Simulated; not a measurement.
# TiC: 7 runs along one coordinate

System: TiC (4 atoms in the cell).
Method: DFT PBE, scalar-relativistic, plane waves, PAW, no spin polarisation.

The 7 runs differ only in the geometry, by a shift of atoms along one path in a fixed cell. The shift s is measured from run 4: C4 moves along the Cartesian direction (0.00, 1.00, 0.00), and Ti1, Ti2 and C3 with it in fixed proportion. The structure derives from an entry of the Crystallography Open Database.

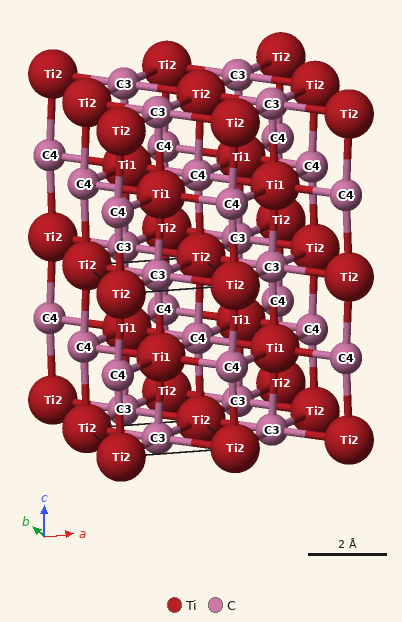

Figure 1. The structure of run 4 (ball-and-stick view of the cell of the calculation, repeated 2 × 2 × 2, seen slightly off an axis; atoms are numbered from 1 in the order of the input). An atom can appear more than once, as a periodic image.

### Input of run 4
```yaml
crystal:
  lattice:
    - [0.0, -2.1664615256, -2.1664615256]
    - [0.0, 2.1664615256, -2.1664615256]
    - [4.3329230512, 0.0, 0.0]
  atoms:
    - { symbol: Ti, position: [0.5043433342, 0.4956566658, 0.5] }
    - { symbol: Ti, position: [1.0043433342, 0.9956566658, 0.0] }
    - { symbol: C, position: [0.4826906688, 0.5173093312, 0.0] }
    - { symbol: C, position: [-0.0173093312, 0.0173093312, 0.5] }
basis:
  ecutwfc: 420
kpoints:
  mp_grid: { grid: [20, 20, 14] }
hamiltonian:
  xc: pbe
scf:
  occupations: { method: gaussian, width: 0.15 }
output:
  forces: true
  stress: true
  eigenvalues: true
```

Command:
```bash
dft run input.yaml --threads 2 --pin off --max-ram 5120MiB --backend cpu --events-out ev --progress --plain --runs-dir out
```

Lattice vectors (Å) and fractional positions of run 4:
```
   0.000000   -2.166462   -2.166462
   0.000000    2.166462   -2.166462
   4.332923    0.000000    0.000000
Ti  0.504343  0.495657  0.500000
Ti  1.004343  0.995657  0.000000
C   0.482691  0.517309  0.000000
C  -0.017309  0.017309  0.500000
```

Run 5 differs from it as follows:
```diff
-    - { symbol: Ti, position: [0.5043433342, 0.4956566658, 0.5] }
-    - { symbol: Ti, position: [1.0043433342, 0.9956566658, 0.0] }
-    - { symbol: C, position: [0.4826906688, 0.5173093312, 0.0] }
-    - { symbol: C, position: [-0.0173093312, 0.0173093312, 0.5] }
+    - { symbol: Ti, position: [0.5072388903, 0.4927611097, 0.5] }
+    - { symbol: Ti, position: [1.0072388903, 0.9927611097, 0.0] }
+    - { symbol: C, position: [0.4711511147, 0.5288488853, 0.0] }
+    - { symbol: C, position: [-0.0288488853, 0.0288488853, 0.5] }
```

### Results, with one run withheld

```csv
run,shift s of C4 (Å),"free energy per atom, from the lowest run given (meV)",pressure (GPa),force along the path (eV/Å)
1,−0.2750,147.35,7.78,6.604
2,−0.0500,0.00,0.12,−0.724
3,−0.0250,6.76,0.47,−1.436
4,0.0000,17.88,1.05,−2.117
5,0.0500,?,?,?
6,0.0750,78.39,4.27,−4.496
7,0.1000,109.58,5.88,−5.500
```

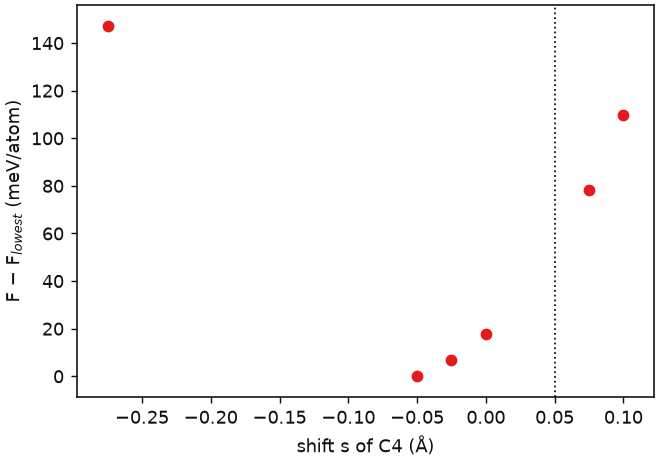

Figure 2. Free energy per atom of the runs given; the dotted line marks run 5.

Estimate the energy of run 5 from the others.

A cubic polynomial in the coordinate, fitted to the 6 runs given, misses them by at most 0.61 meV per atom. With x = s + 0.0292, it reads F = 5.1918 + 311.73 x + 3750.9 x² + 528.34 x³ (meV per atom). At run 5 it gives 53.67 meV per atom, and the run itself gives 53.18. The slope of the fit gives a force −dF/ds of −3.663 eV/Å along the path (summed over the atoms that move), and the printed forces give −3.589 eV/Å. The fit has its minimum at s = −0.0711 Å.

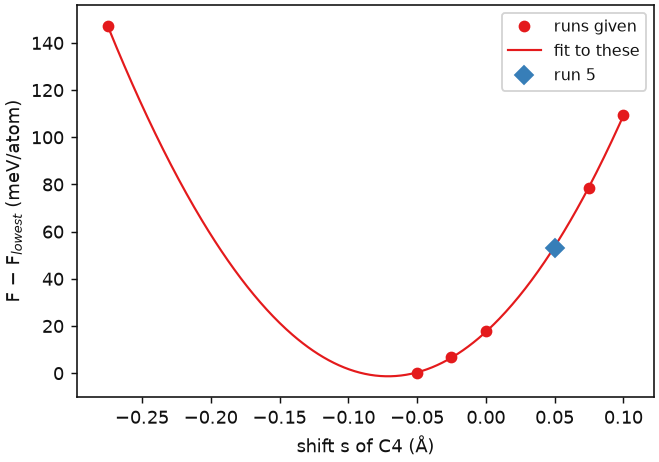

Figure 3. The fit and the withheld run.

### Output, shortened to warnings, some set-up lines, iterations and results (run 5)
```
Basis set: ecut = 420 eV, 799 PW (Γ), exchange–correlation on 48×48×60 points (8 copies of the dense FFT grid, shifted against one another)
Symmetry: 8 space group operations
k-points: 888 of 5600 (time reversal used)
Initial density: superposition of atomic densities (neutral atoms: chi_scale 0, normalization atom), corrected by the library's trained network
[...]
SCF iter   1: F=—  HF=-5504.326252 eV  |F-HF|=—  |Δ(HF+E_count)|=         —  Δρ=3.48e-3  dr2=3.30e-3  ethr=1.77e-3  ⟨swp⟩=4.6  Hψ=67072  notcnv=0
SCF iter   2: F=—  HF=-5504.325659 eV  |F-HF|=—  |Δ(HF+E_count)|=   5.93e-4  Δρ=1.73e-3  dr2=6.28e-4  ethr=1.03e-5  ⟨swp⟩=1.8  Hψ=27414  notcnv=0
SCF iter   3: F=—  HF=-5504.325692 eV  |F-HF|=—  |Δ(HF+E_count)|=   3.35e-5  Δρ=4.85e-4  dr2=6.54e-5  ethr=1.96e-6  ⟨swp⟩=2.0  Hψ=22311  notcnv=0
SCF iter   4: F=—  HF=-5504.325684 eV  |F-HF|=—  |Δ(HF+E_count)|=   8.48e-6  Δρ=9.19e-5  dr2=2.35e-6  ethr=2.04e-7  ⟨swp⟩=2.3  Hψ=28490  notcnv=0
SCF iter   5: F=-5504.325684 eV  HF=-5504.325684 eV  |F-HF|=6.32e-10  |Δ(HF+E_count)|=   4.05e-7  Δρ=1.91e-5  dr2=9.06e-8  ethr=7.35e-9  ⟨swp⟩=2.6  Hψ=27158  notcnv=0
SCF iter   6: F=-5504.325684 eV  HF=-5504.325684 eV  |F-HF|=1.11e-9  |Δ(HF+E_count)|=   2.56e-8  Δρ=3.83e-6  dr2=2.19e-9  ethr=2.83e-10  ⟨swp⟩=2.0  Hψ=65368  notcnv=0
SCF 1 converged in 6 iterations: F = -5504.325684 eV  dr2 = 2.19e-9
SCF converged after 6 iterations
Free energy (F): -5504.325684 eV
Harris-Foulkes:  -5504.325684 eV  (|F-HF|=1.11e-9)
Internal energy: -5504.321805 eV  (E = F + TS)
E sigma→0 (E₀):  -5504.323745 eV
Entropy (-TS):   -0.003879 eV (-0.970 meV/atom)
Fermi energy:    14.740035 eV
--- Per-component energies (eV) ---
  E_band       = -222.387523
  E_kinetic    = 725.806349
  E_local      = -1560.017070  (includes V_loc(G=0)·N_el)
  E_nonlocal   = 64.267467
  E_hartree    = 633.405622
  E_xc         = -295.035875
  E_vxc        = -368.451308  (∫ρ·V_xc dr)
  E_paw        = -2290.714764  (= ΣΔE_a)
  E_vpaw       = -350.803832  (= ΣTr[D̂ρ^β])
  E_aug_tail   = 0.000303  (compensation charges beyond the density's cutoff)
  E_ewald      = -2782.033838
  E_smearing   = -0.003879  (= −TS)
  E_closure    = -0.000000  (closes the sum)
  Σ components = -5504.325684   (vs F -5504.325684, Δ=0.00e0)
--- Forces (eV/Å), atoms counted from 1 ---
  atom   1  Ti    -0.00000000     1.43466634     0.00000000
  atom   2  Ti    -0.00000000     1.43466634     0.00000000
  atom   3  C      0.00000000    -1.43465660     0.00000000
  atom   4  C      0.00000000    -1.43465660     0.00000000
  max |Σ_I F_I| component: 1.95e-5 eV/Å
--- Stress (GPa, compression-positive) ---
        0.537933       0.000000       0.000000
        0.000000       7.722016       0.000000
        0.000000      -0.000000       0.543106
  P = ⅓ Tr σ = 2.9344 GPa (29.344 kbar)
```

Time and hardware: 7 timed runs behind this (PBE single point; inputs of 4 atoms) took 17 to 24 s of wall time each (median 23 s), on 2 threads of Intel Xeon Platinum 8488C (Sapphire Rapids). The hosts were shared with other jobs. The program was a development build.
